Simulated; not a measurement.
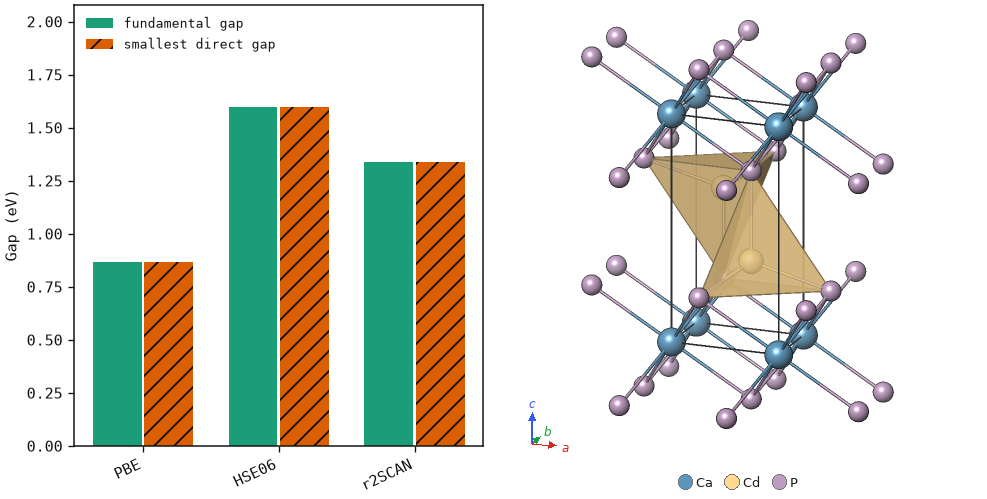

Gaps of CaCd2P2, space group P-3m1 (No. 164), 5 atoms in the cell, at several levels of theory on one cell (plane waves and PAW; edges over the mesh and the special points).

Question: How does the gap depend on the level, and does its kind change?

Answer: In rising order: PBE 0.87 eV, r2SCAN 1.34 eV and HSE06 1.60 eV. It is direct at every level.

Run times: 3 timed runs behind this (inputs of 5 atoms) needed 4.9 to 59 s of wall time each, on 4 threads of Arm Neoverse V1. The hosts were shared, so the times are rough. The program was a development build.
